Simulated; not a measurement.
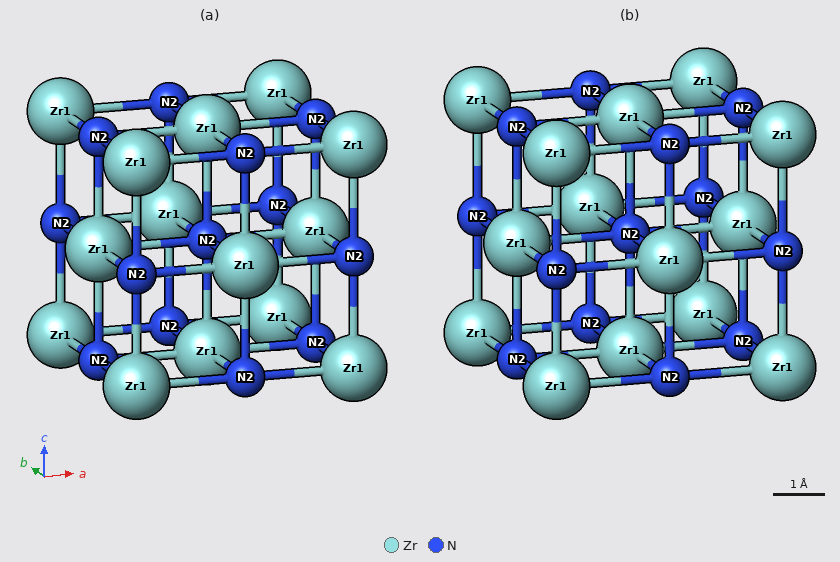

Left: a symmetric starting cell of ZrN. Right: the same structure after one change, at the same scale. A ball-and-stick model of the conventional cell (4 times the calculation's cell), seen slightly off an axis. Lengths and directions refer to the drawn axes.

Method: DFT PBE, scalar-relativistic, plane waves, PAW. Settings: plane-wave cutoff 420 eV; k-point mesh 16 × 16 × 16; occupations gaussian; smearing width 0.1 eV; no spin polarisation.

### What distinguishes the right structure from the left one?

All lengths are scaled by +4.1 % (volume +12.8 %), the atoms keeping their fractional coordinates. No relaxation follows. The starting cell wasn't computed here and needn't be at equilibrium, so pressure and forces aren't due to the change alone.

### What does the change do?

The pressure is −20.6 GPa (not all of it need come from the change, since the unchanged cell can be under pressure at this level too). All forces vanish by symmetry. Near-neighbour distances before and after: N–Zr 2.284 → 2.378 Å. The space group stays Fm-3m (No. 225).

Run time: the PBE single point behind this (2 atoms in its input) took 3.1 s on one thread (processor not recorded). The program was a development build.
